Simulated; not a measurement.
SiO$_{2}$: phonon calculation (part 2 of 2)

The same run, continued: SiO$_{2}$ (P6₄22, 9 atoms in the cell); DFT LDA, scalar-relativistic, plane waves, PAW, no spin polarisation; cutoff 420 eV, 6×6×4 k-mesh, fixed occupations. The structure derives from a Materials Project entry. It belongs to a series of runs on one base structure; here: phonon dispersion, density of states and thermodynamics.

Geometry of the input (Å; fractional positions):
```
5.0387  0.0000  0.0000
-2.5193  4.3636  0.0000
0.0000  0.0000  5.5249
Si 0.0000  0.5000  0.3333
Si 0.5000  0.5000  0.6667
Si 0.5000  0.0000  0.0000
O  0.5844  0.7922  0.8333
O  0.7922  0.5844  0.5000
O  0.7922  0.2078  0.1667
O  0.4156  0.2078  0.8333
O  0.2078  0.4156  0.5000
O  0.2078  0.7922  0.1667
```

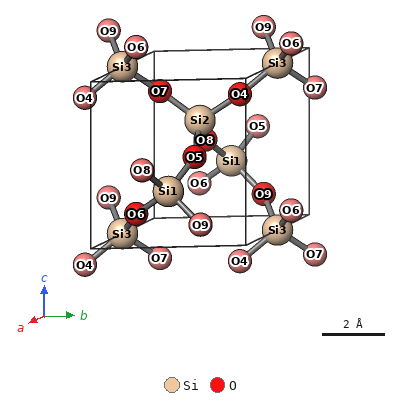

Figure 1. The structure (ball-and-stick view of the cell of the calculation, seen slightly off an axis; neighbours outside the cell are drawn fainter; atoms are numbered from 1 in the order of the input). An atom can appear more than once, as a periodic image.

Output, continued:
```
--- Phonons (Γ-DFPT): 4 representative perturbations + reference, on 76 of 144 k-points (Σ response iterations 16) ---
  k mesh reduced under 1 symmetry operation, with k and −k counted as one. Each operation leaves every solved perturbation unchanged. A smaller set is not considered because the run solves the response to a homogeneous field
  ASR residual: 3.073e-5 → 0.000e0 eV/Å²; symmetrization residual: 5.210e-6 eV/Å²
  ASR residual per site (eV/Å²): 9.52e-6 9.52e-6 1.19e-5 2.82e-5 3.07e-5 2.82e-5 2.82e-5 3.07e-5 2.82e-5
  Γ frequencies (cm⁻¹): -72.12 0.00 0.00 0.00 66.54 66.54 233.37 233.37 345.09 379.69 379.69 392.48 393.33 393.33 402.21 422.81 672.02 672.02 771.33 777.90 777.90 1101.38 1101.38 1106.38 1126.44 1199.48 1199.48
  ε∞ (high-frequency dielectric tensor):
        2.375699     0.000000    -0.000000
        0.000000     2.375699     0.000000
        0.000000     0.000000     2.396309
  softest optical mode at Γ: -72.12 cm⁻¹; the repairs (sum rule, projections) moved no ω² at Γ by more than (1.73 cm⁻¹)²
  Born effective charges Z* (e; rows j = field, columns β = displacement):
    site 0:
         3.55338    0.29196    0.00000
         0.29196    3.21625    0.00000
        -0.00000    0.00000    3.46932
    site 1:
         3.55338   -0.29196    0.00000
        -0.29196    3.21625    0.00000
        -0.00000    0.00000    3.46932
    site 2:
         3.04769    0.00000    0.00000
        -0.00000    3.72194    0.00000
        -0.00000    0.00000    3.46932
    site 3:
        -1.36505    0.56700    0.45085
         0.56700   -2.01977   -0.78090
         0.45065   -0.78056   -1.73466
    site 4:
        -2.34712    0.00000    0.90171
        -0.00000   -1.03769    0.00000
         0.90131    0.00000   -1.73466
    site 5:
        -1.36505   -0.56700   -0.45085
        -0.56700   -2.01977   -0.78090
        -0.45065   -0.78056   -1.73466
    site 6:
        -1.36505    0.56700   -0.45085
         0.56700   -2.01977    0.78090
        -0.45065    0.78056   -1.73466
    site 7:
        -2.34712    0.00000   -0.90171
        -0.00000   -1.03769    0.00000
        -0.90131    0.00000   -1.73466
    site 8:
        -1.36505   -0.56700    0.45085
        -0.56700   -2.01977    0.78090
         0.45065    0.78056   -1.73466
  Z* charge neutrality: 8.495e-5 e pre-enforcement
  k-mesh period / interband length: 22.1 Å / 0.93 Å = 23.78 at k = (0.0000, 0.0000, 0.0000), direct gap 5.682 eV — 14 or more, which is no proof of convergence
  optical modes at Γ without the LO–TO term, one row a degenerate level:
      ω (cm⁻¹)  modes    IR ((D/Å)²/amu)
        -72.12      1             0.0000
         66.54      2             0.0327
        233.37      2             0.0000
        345.09      1             0.0000
        379.69      2             0.0000
        392.48      1             0.0000
        393.33      2            22.6632
        402.21      1            14.5950
        422.81      1             0.0000
        672.02      2             0.0000
        771.33      1             0.0000
        777.90      2             6.7742
       1101.38      2            91.5745
       1106.38      1            48.1298
       1126.44      1             0.0000
       1199.48      2             0.0000
  optical modes at Γ + LO–TO along q̂ = [1.0000, 0.0000, 0.0000]:
      ω (cm⁻¹)  modes    IR ((D/Å)²/amu)
        -72.12      1             0.0000
         66.54      1             0.0164
         67.02      1             0.0046
        233.37      2             0.0000
        345.09      1             0.0000
        379.69      2             0.0000
        392.48      1             0.0000
        393.33      1            11.3316
        402.21      1            14.5950
        422.81      1             0.0000
        463.06      1             5.6404
        672.02      2             0.0000
        771.33      1             0.0000
        777.90      1             3.3871
        789.35      1             1.7117
       1101.38      1            45.7873
       1106.38      1            48.1298
       1126.44      1             0.0000
       1199.48      2             0.0000
       1258.01      1            53.1656
  optical modes at Γ + LO–TO along q̂ = [0.0000, 1.0000, 0.0000]:
      ω (cm⁻¹)  modes    IR ((D/Å)²/amu)
        -72.12      1             0.0000
         66.54      1             0.0164
         67.02      1             0.0046
        233.37      2             0.0000
        345.09      1             0.0000
        379.69      2             0.0000
        392.48      1             0.0000
        393.33      1            11.3316
        402.21      1            14.5950
        422.81      1             0.0000
        463.06      1             5.6404
        672.02      2             0.0000
        771.33      1             0.0000
        777.90      1             3.3871
        789.35      1             1.7117
       1101.38      1            45.7873
       1106.38      1            48.1298
       1126.44      1             0.0000
       1199.48      2             0.0000
       1258.01      1            53.1656
  optical modes at Γ + LO–TO along q̂ = [0.0000, 0.0000, 1.0000]:
      ω (cm⁻¹)  modes    IR ((D/Å)²/amu)
        -72.12      1             0.0000
         66.54      2             0.0327
        233.37      2             0.0000
        345.09      1             0.0000
        379.69      2             0.0000
        392.48      1             0.0000
        393.33      2            22.6632
        422.81      1             0.0000
        490.39      1             7.7443
        672.02      2             0.0000
        771.33      1             0.0000
        777.90      2             6.7742
       1101.38      2            91.5745
       1126.44      1             0.0000
       1199.48      2             0.0000
       1266.86      1            54.9804
--- Phonons (arbitrary-q DFPT): 6 irreducible q on the 3×3×2 mesh ---
  q = [0.0000, 0.0000, 0.0000] (star 1, of the zone-centre solve; hermiticity 2.11e-7, symmetrization 1.17e-8): -72.12 -0.00 -0.00 0.00 66.54 66.54 233.37 233.37 345.09 379.69 379.69 392.48 393.33 393.33 402.21 422.81 672.02 672.02 771.33 777.90 777.90 1101.38 1101.38 1106.38 1126.44 1199.48 1199.48
  q = [0.0000, 0.0000, -0.5000] (star 1, 4 solved perturbations in 222 linear systems a pass and spin channel, the states on 76 of 144 k-point pairs; hermiticity 1.35e-7, symmetrization 8.53e-12): -57.20 -57.20 -25.06 181.78 196.37 196.37 208.34 224.11 224.11 324.37 362.38 405.10 405.10 434.38 434.38 531.52 531.52 761.89 770.70 770.70 775.84 1092.31 1118.51 1118.51 1161.16 1248.70 1248.70
  q = [0.0000, 0.3333, 0.0000] (star 6, 18 solved perturbations in 1845 linear systems a pass and spin channel, the states on 144 of 144 k-point pairs; hermiticity 8.08e-8, symmetrization 1.15e-8): -51.60 -14.57 116.07 131.24 172.50 190.09 236.81 245.97 292.67 344.40 350.06 402.72 412.82 416.30 422.95 456.17 631.33 675.70 774.81 778.72 796.31 1096.46 1111.43 1122.75 1199.64 1210.57 1247.57
  q = [0.0000, 0.3333, -0.5000] (star 6, 18 solved perturbations in 1845 linear systems a pass and spin channel, the states on 144 of 144 k-point pairs; hermiticity 1.28e-7, symmetrization 2.24e-8): -39.11 59.13 109.95 124.52 172.77 201.03 227.68 242.61 298.96 327.89 362.54 385.09 405.06 405.21 420.35 507.59 568.00 709.81 772.00 777.18 809.42 1098.04 1109.98 1111.67 1192.83 1215.73 1238.36
  q = [0.3333, 0.3333, 0.0000] (star 2, 4 solved perturbations in 399 linear systems a pass and spin channel, the states on 144 of 144 k-point pairs; hermiticity 2.06e-7, symmetrization 1.39e-12): 11.76 133.74 133.74 191.65 191.65 224.01 229.41 229.41 247.80 325.02 360.23 387.63 387.63 427.86 427.86 533.76 533.76 739.94 770.56 770.56 775.81 1094.19 1116.35 1116.35 1214.29 1224.58 1224.58
  q = [0.3333, 0.3333, -0.5000] (star 2, 4 solved perturbations in 399 linear systems a pass and spin channel, the states on 144 of 144 k-point pairs; hermiticity 1.42e-7, symmetrization 8.01e-12): 22.63 69.47 69.47 158.06 158.06 195.39 278.89 285.08 285.08 335.04 339.98 339.98 409.63 409.63 426.59 518.33 617.33 617.33 789.73 802.39 802.39 1101.56 1106.32 1106.32 1206.21 1219.33 1219.33
  sum rule: each row above includes the acoustic sum rule's correction from the zone centre's row sums; it moved no ω² by more than (0.78 cm⁻¹)²
  mesh force constants: q→R imaginary residual 1.88e-16; ASR residual 3.073e-5 → 0.000e0 eV/Å²; symmetrization residual 4.263e-14 eV/Å²
  interpolated dispersion: 76 rows × 27 modes
  density of states and harmonic sums: on the 15×15×12 q-mesh, interpolated from the force constants of a 3×3×2 supercell (with the dipole–dipole term)
  largest difference from the sums on the solved wave vectors: F 1.54e-1 eV, S 2.09e-4 and C_V 5.57e-5 eV/K
  zero-point energy: 0.921242 eV/cell   skipped modes (ω ≤ 0): 170, of them read as no rigid motion or as one in doubt: 167 (7.504e-1 modes/cell left out, lowest -72.12 cm⁻¹)   left out of the sums: 2.78e-2 of the cell's modes: C_V's classical limit lies that fraction below 3 k_B per atom; for a crystal, a wire or a layer, F and S can be off by more, and a phonons.interpolated_qmesh denser along its periods is the remedy for the sampling
```

File phthermo.tsv:
```
# format = dft-phthermo/1
# interpolated_qmesh = 15 15 12
# force_constants_supercell = 3 3 2
# non_analytic_term = included (the dipole-dipole term of the run's Born effective charges and high-frequency dielectric tensor (where they are solved with the displacements' responses and are means over more operations than the force constants, of those that the k mesh gives, averaged as the force constants are; where they are of points inside a basis, what they differ from the k mesh's own by stays in what lies between the sampled wave vectors) is in the interpolated dynamical matrix, and no dipole-quadrupole or higher term is, so what lies between sampled wave vectors stays as converged as the mesh, the term itself as its tensors are in theirs, and near GAMMA the transverse optical and acoustic branches of a crystal with a site that is no centre of inversion can stay off; a row of a path at GAMMA holds the limit along its piece of the path (the whole path, where it does not jump; a piece that never leaves GAMMA stands at zero macroscopic field), a row of a mesh at GAMMA stands at zero macroscopic field with that point's weight, and on a cell with vacuum the term is the periodic stack's, or with phonons.isolated the sheet's or wire's own, and can move a branch further from a solve)
# zero_point_energy_ev = 9.2124152026e-1
# n_skipped_modes = 170
# share_of_modes_left_out = 2.7832647462e-2
# vibrations_at_or_below_zero_n_entries = 167
# vibrations_at_or_below_zero_modes_per_cell = 7.5037037037e-1
# vibrations_at_or_below_zero_lowest_omega_inv_cm = -72.117
# rigid_motions_known_by = declared
# t_k	f_vib_ev	s_ev_per_k	c_v_ev_per_k
0.0000	9.2124152026e-1	0.0000000000e0	0.0000000000e0
100.0000	9.0621161268e-1	3.6886001413e-4	5.0341979673e-4
200.0000	8.4356291897e-1	8.8310556250e-4	1.0044606103e-3
300.0000	7.3102195809e-1	1.3585969725e-3	1.3440754057e-3
400.0000	5.7364775837e-1	1.7802560978e-3	1.5850841589e-3
500.0000	3.7659246196e-1	2.1532905452e-3	1.7545930371e-3
600.0000	1.4438946070e-1	2.4843226408e-3	1.8733658827e-3
700.0000	-1.1908742240e-1	2.7797887295e-3	1.9575815462e-3
800.0000	-4.1057333011e-1	3.0453745981e-3	2.0184802740e-3
900.0000	-7.2732611704e-1	3.2858445164e-3	2.0634911820e-3
1000.0000	-1.0670357244e0	3.5050946456e-3	2.0974784759e-3
```

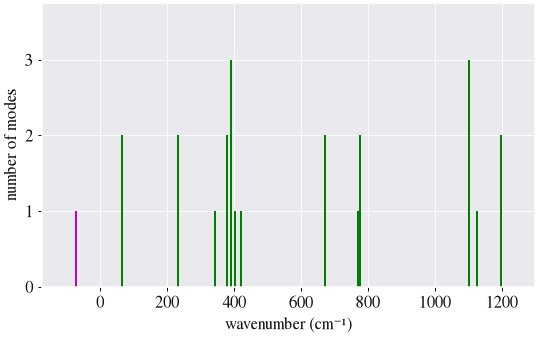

Figure 2. Optical phonons at the zone centre (no LO–TO term); neighbouring modes closer than 6 cm⁻¹ are counted in one stick, and imaginary ones are drawn at negative wavenumbers. 24 modes from 72i to 1199 cm⁻¹, 1 imaginary beyond 8i (72i cm⁻¹): the structure is unstable at the zone centre.

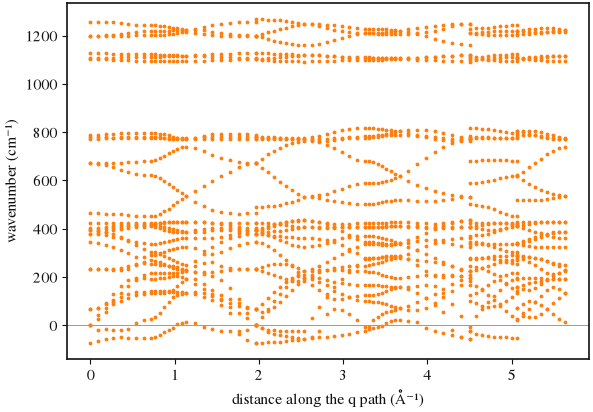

Figure 3. Phonon frequencies along the path of the input (imaginary ones negative). The highest is 1267 cm⁻¹; the lowest is 72i cm⁻¹, so the structure is dynamically unstable.

The LDA phonon run behind this needed 21 min on 4 threads of Intel Xeon at 2.5 GHz (Skylake/Cascade Lake), with a peak memory of 1.5 GiB. Launch command: `dft run input.yaml --threads 4 --pin off --max-ram 12288MiB --backend cpu --events-out ev --progress --plain --runs-dir out`. The host was shared, and the program was a development build.
